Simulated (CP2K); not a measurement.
## Energy of CSO along an even scaling of the cell

System: CSO (Cm, 3 atoms in the cell).
Method: Kohn-Sham DFT of a periodic cell, PBEsol, GTH-PBE with UZH-TZVP basis, no spin polarisation (CP2K 2026.2).

The 6 runs differ only in the geometry, by an even scaling of the cell at fixed fractional positions. The structure derives from a Materials Project entry.

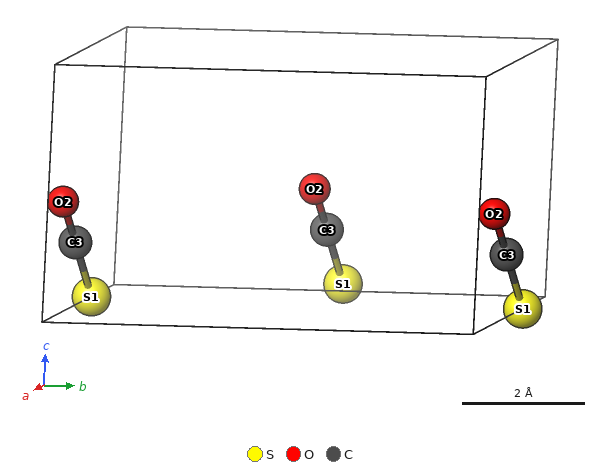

Figure 1. The structure of run 4 (ball-and-stick view of the cell 2 times as large as that of the calculation, set on its symmetry axes, seen slightly off an axis; atoms are numbered from 1 in the order of the input).

### Input of run 4
```
&GLOBAL
  PROJECT cso_eos
  RUN_TYPE ENERGY_FORCE
  PRINT_LEVEL LOW
&END GLOBAL
&FORCE_EVAL
  METHOD QS
  STRESS_TENSOR ANALYTICAL
  &DFT
    BASIS_SET_FILE_NAME BASIS_MOLOPT_UZH
    POTENTIAL_FILE_NAME POTENTIAL_UZH
    WFN_RESTART_FILE_NAME previous-RESTART.kp
    &MGRID
      CUTOFF 600
      REL_CUTOFF 60
      NGRIDS 4
    &END MGRID
    &QS
      METHOD GPW
      EPS_DEFAULT 1.0E-10
    &END QS
    &KPOINTS
      SCHEME MONKHORST-PACK 7 7 7
      GAMMA_CENTERED T
      SYMMETRY T
      SYMMETRY_BACKEND SPGLIB
    &END KPOINTS
    &SCF
      SCF_GUESS RESTART
      EPS_SCF 1.0E-6
      MAX_SCF 100
      ADDED_MOS 12
      CHOLESKY OFF
      EPS_EIGVAL 1.0E-7
      &DIAGONALIZATION ON
        ALGORITHM STANDARD
      &END DIAGONALIZATION
      &MIXING ON
        METHOD BROYDEN_MIXING
        ALPHA 0.4
        BETA 1.5
        NBUFFER 8
      &END MIXING
      &SMEAR ON
        METHOD FERMI_DIRAC
        ELECTRONIC_TEMPERATURE [K] 580.226
      &END SMEAR
    &END SCF
    &XC
      &XC_FUNCTIONAL
        &GGA_X_PBE_SOL
        &END GGA_X_PBE_SOL
        &GGA_C_PBE_SOL
        &END GGA_C_PBE_SOL
      &END XC_FUNCTIONAL
    &END XC
    &PRINT
      &KPOINTS ON
      &END KPOINTS
      &MULLIKEN ON
      &END MULLIKEN
      &MO ON
        ENERGIES T
        OCCUPATION_NUMBERS T
        &EACH
          QS_SCF 0
        &END EACH
        ADD_LAST NUMERIC
      &END MO
    &END PRINT
  &END DFT
  &SUBSYS
    &CELL
      ABC 4.4933160758 4.4933160759 4.2730847629
      ALPHA_BETA_GAMMA 97.3413263257 97.3413263250 108.7285576098
      PERIODIC XYZ
    &END CELL
    &COORD
      S   0.4056121685 0.5658074804 4.1628190338
      O   2.1525705009 3.0027217774 1.8194950933
      C   1.6349165771 2.2806219858 1.0353631609
    &END COORD
    &KIND S
      BASIS_SET TZVP-MOLOPT-PBE-GTH-q6
      POTENTIAL GTH-PBE-q6
    &END KIND
    &KIND O
      BASIS_SET TZVP-MOLOPT-PBE-GTH-q6
      POTENTIAL GTH-PBE-q6
    &END KIND
    &KIND C
      BASIS_SET TZVP-MOLOPT-PBE-GTH-q4
      POTENTIAL GTH-PBE-q4
    &END KIND
    &PRINT
      &ATOMIC_COORDINATES ON
      &END ATOMIC_COORDINATES
      &CELL ON
      &END CELL
    &END PRINT
  &END SUBSYS
  &PRINT
    &FORCES ON
    &END FORCES
    &STRESS_TENSOR ON
    &END STRESS_TENSOR
  &END PRINT
&END FORCE_EVAL
```

Command:
```bash
OMP_NUM_THREADS=1 cp2k.psmp -i cso_eos.inp -o cso_eos.out
```

Run 5 has the same physical settings and fractional positions; its lattice vectors (Å) are:
```
   4.522494    0.000000    0.000000
  -1.452105    4.283030    0.000000
  -0.549560   -0.766608    4.196124
```

### Results, with one run withheld

| run | volume per atom (Å³) | free energy per atom, from the lowest run given (meV) | pressure (GPa) | gap on the mesh (eV) |
| --- | --- | --- | --- | --- |
| 1 | 24.488 | 26.20 | 4.97 | 5.08 |
| 2 | 25.009 | 12.68 | 3.37 | 5.03 |
| 3 | 25.530 | 4.10 | 1.93 | 4.98 |
| 4 | 26.572 | 0.00 | −0.59 | 4.87 |
| 5 | 27.093 | ? | ? | ? |
| 6 | 27.614 | 10.78 | −2.66 | 4.76 |

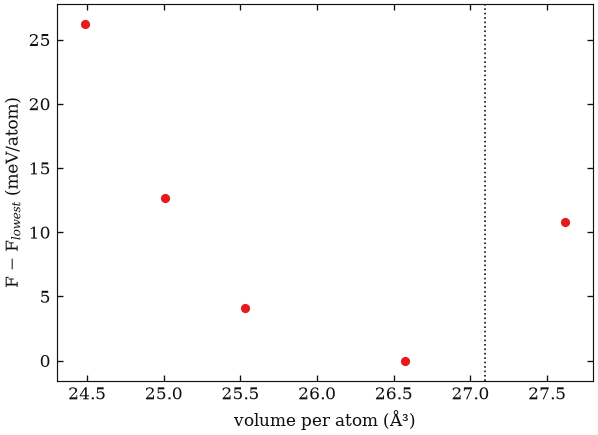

Figure 2. Free energy per atom of the runs given; the dotted line marks run 5.

Estimate the energy of run 5 from the others.

A cubic polynomial in V^(−2/3) (the Birch–Murnaghan form), fitted to the 5 runs given, misses them by under 0.01 meV per atom. With x = V^(−2/3) − 0.11452 Å⁻², it reads F = 1.4203 + 2573.6 x + 8.6957e+05 x² − 8.1078e+05 x³ (meV per atom). At run 5 it gives 3.70 meV per atom, and the run itself gives 3.70. The slope of the fit gives a pressure −dF/dV of −1.67 GPa there, and the run prints −1.67 GPa. The fit has its minimum at 26.311 Å³ per atom, where V d²F/dV² gives 60.4 GPa. Cell shape and fractional positions are held, so this is the stiffness under even scaling; the relaxed bulk modulus wasn't computed and can be far lower in a crystal of layers, chains or molecules like this one. The gap on the mesh goes, without turning, from 5.08 eV in run 1 to 4.76 eV in run 6; run 5 has 4.82 eV. These are gaps of this functional on this mesh, which can miss the band edges; they aren't the measured gap.

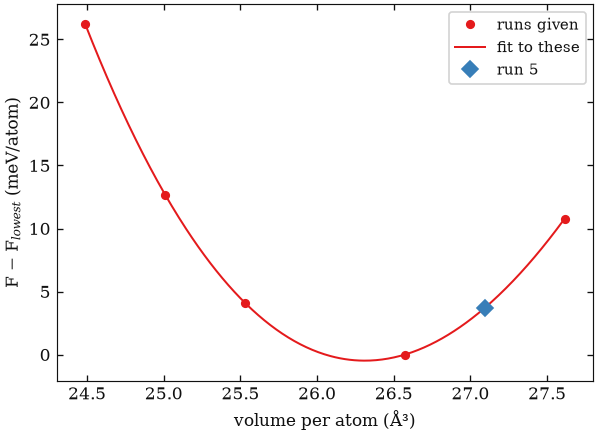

Figure 3. The fit and the withheld run.

### Some lines of the output (run 5)
```
[...]
 MO| Band gap:            0.207536 a.u.          5.647353 eV
 MO| Band gap:            0.198185 a.u.          5.392901 eV
 MO| Band gap:            0.185677 a.u.          5.052515 eV
 MO| Band gap:            0.183290 a.u.          4.987580 eV
 MO| Band gap:            0.194592 a.u.          5.295121 eV
 MO| Band gap:            0.209889 a.u.          5.711372 eV
 MO| Band gap:            0.214055 a.u.          5.824728 eV
 MO| Band gap:            0.195728 a.u.          5.326018 eV
 MO| Band gap:            0.189959 a.u.          5.169037 eV
 MO| Band gap:            0.182584 a.u.          4.968372 eV
 MO| Band gap:            0.184081 a.u.          5.009110 eV
 MO| Band gap:            0.193461 a.u.          5.264334 eV
 MO| Band gap:            0.202336 a.u.          5.505850 eV
 MO| Band gap:            0.202109 a.u.          5.499654 eV
```

Time and hardware: 6 timed runs behind this (PBEsol single point; inputs of 3 atoms) took 21 to 24 s of wall time each (median 23 s), on one thread of Arm Neoverse N1. The hosts were shared, so the times are rough.
